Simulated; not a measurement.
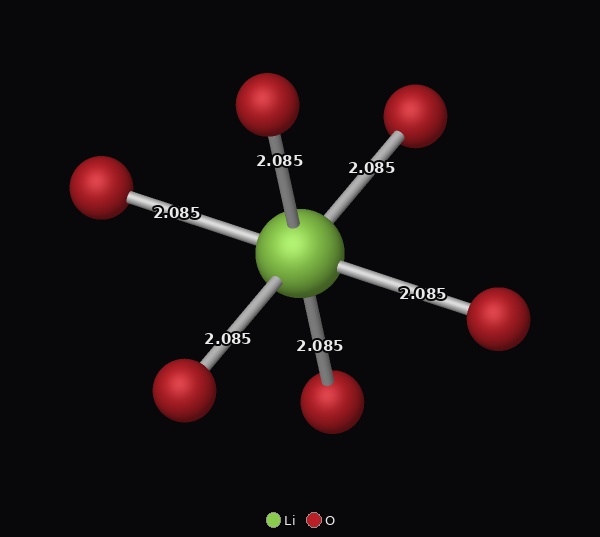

The surroundings of site Li1 (at 0.000, 0.000, 0.000) in LiCoO$_{2}$ (R-3m, No. 166), with bond lengths in Å.

Origin of the cell: the geometry relaxed in a fixed cell with DFT PBE+U, scalar-relativistic, plane waves, PAW.

```xyz
12
Lattice="2.8150 0.0000 0.0000 -1.4075 2.4379 0.0000 0.0000 0.0000 14.0516" Properties=species:S:1:pos:R:3 pbc="T T T"
Li    0.0000    0.0000    0.0000
Co    1.4075    0.8126   11.7097
O     0.0000    1.6252   12.7449
O     0.0000    0.0000   10.6744
Li    1.4075    0.8126    4.6839
Co    0.0000    1.6252    2.3419
O     0.0000    0.0000    3.3772
O     1.4075    0.8126    1.3067
Li    0.0000    1.6252    9.3677
Co    0.0000    0.0000    7.0258
O     1.4075    0.8126    8.0611
O     0.0000    1.6252    5.9905
```

Bond valence s = exp((R0 − d)/b), R0 fitted to published crystal structures with b = 0.37 Å; R0 in Å: Li+–O 1.449.

> Calculate the bond-valence sum of Li1 from the bonds drawn.

6 × 0.179 = 1.08 v.u., against a formal valence of 1: a close match.

Further R0 (Å): Co3+–O 1.685.

> And over the whole structure?

```
site              x, y, z  formal valence  bond-valence sum  difference
 Li1  0.000, 0.000, 0.000              +1              1.12        0.12
 Co1  0.667, 0.333, 0.833              +3              3.20        0.20
  O1  0.333, 0.667, 0.907              −2              2.16        0.16
```

These sums include all anions within 5 Å. The global instability index (root mean square of the differences over all atoms) is 0.16 v.u.: moderate strain, common in real structures. Cells relaxed with PBE tend to have slightly long bonds, which would lower such sums; a cell held at other lengths needn't follow.

Cost: the PBE+U relaxation behind this (4 atoms in its input) took 32 s on one thread of Intel Xeon Platinum 8375C (Ice Lake), with a peak memory of 0.52 GiB. Command: `dft run input.yaml --threads 1 --pin off --max-ram 2560MiB --backend cpu --events-out ev --progress --plain --runs-dir out`. The host was shared, so the time is rough. The program was a development build.
